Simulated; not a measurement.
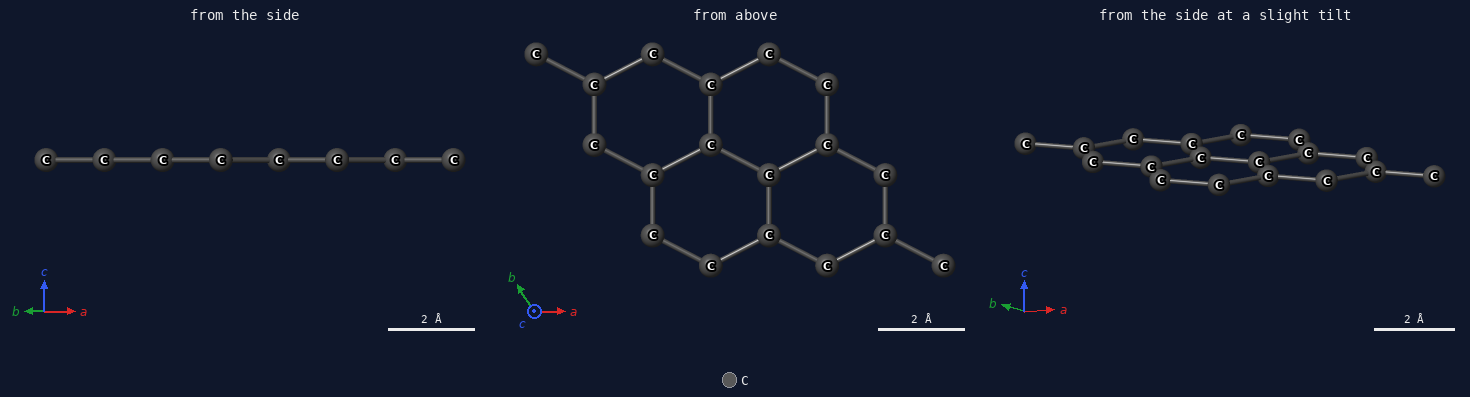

A ball-and-stick picture of a periodic sheet, seen from the side, from above and from the side at a slight tilt. The surface normal points up in side views; the vacuum is left out. 3×3 cells are drawn in the plane, with atoms at the edges repeated.

The cell holds 2 C.

What is the slab's thickness, atom centre to atom centre?

Answer. About 0.0 Å from the lowest to the highest atom.

What bonds hold it together?

Answer. About every C there are three C in a distorted trigonal planar arrangement at about 1.4 to 1.5 Å. The bonds build C layers parallel to the surface.

The model was built from a structure listed in the Materials Project. The cell was then strained or its atoms displaced on purpose. It went into a calculation with the program.

At this level of theory the run's own cell isn't at rest (stretched, at -12 GPa), so its distances can differ from those at equilibrium, the more so the softer the solid.

Cost: the PBE+D3(BJ) single point behind this (2 atoms in its input) took 6.6 s on one thread (processor not recorded). The command was `dft run input.yaml --threads 1 --pin off --max-ram 1228MiB --backend cpu --events-out ev --progress --plain --runs-dir out`. The program was a development build.
